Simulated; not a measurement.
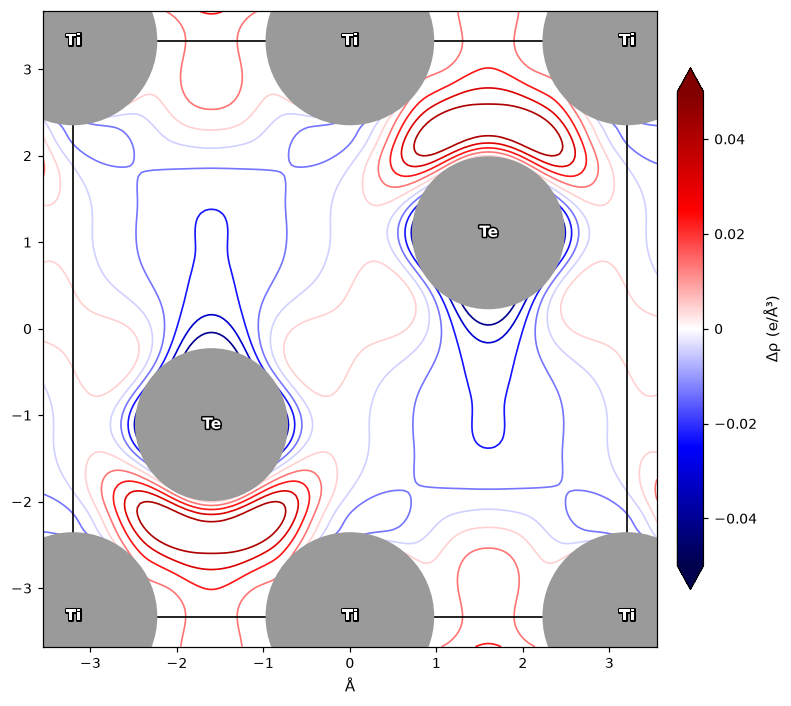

Figure 1: TiTe. Deformation density (self-consistent density less superposed neutral spherical atoms): a map on the (110) plane of the conventional cell, with grey discs over the atomic cores. Cores are masked to 1.0 Å (Ti) and 0.9 Å (Te).

Space group P6_3/mmc; the calculation finds a residual pressure of about 8 GPa at this fixed cell.

All numbers below come from DFT PBE, scalar-relativistic, plane waves, PAW.

Core electrons are frozen (PAW), so the fields are smoothed inside the atomic spheres.

**What does the deformation density say about the bonding?**

Te–Ti (2.74 Å): Δρ is +0.04 e/Å³ at the midpoint.
- Ti–Ti (3.20 Å): Δρ is +0.019 e/Å³ at the midpoint.
- Over the whole cell, outside the masked cores, the largest gain, 0.05 e/Å³, lies 1.3 Å from a tellurium nucleus and 1.6 Å from a titanium one, and the largest loss lies at the edge of the masked core of Te.
- In all about 0.15 e an atom is rearranged against the free atoms.
- Bader charges: Ti +1.15 and Te −1.15 e.

**Metal or insulator at this level?**

It is metallic at this level of theory.

Cost of the run: 31 s on 1 thread of Arm Neoverse V2, on a shared host, peak memory 0.4 GiB.
